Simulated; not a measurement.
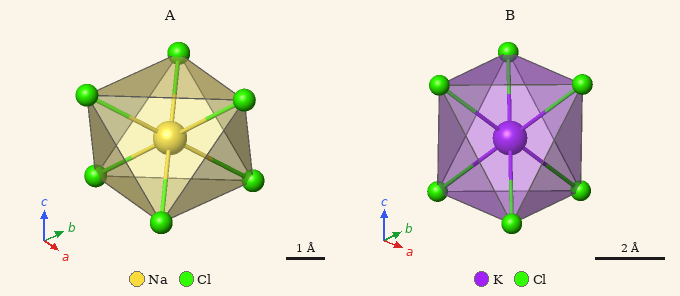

Coordination polyhedra in KNaCl2 (R-3m). The shape measure S (0 to 100) is the computed least-squares distance from an ideal polyhedron; S = 0 means ideal. The structure is the input geometry of an electronic-structure calculation and need not be at equilibrium.

Q: Name each polyhedron.

A: A. NaCl6: a slightly distorted octahedron (coordination number 6, S = 0.22; next best trigonal prism, S = 16.5); mean bond 2.86 Å.
B. KCl6: a slightly distorted octahedron (coordination number 6, S = 0.38; next best trigonal prism, S = 15.3); mean bond 3.09 Å.

The PBE single point behind this (16 atoms in its input) took 3.5 s on 4 threads (processor not recorded). The program was a development build.
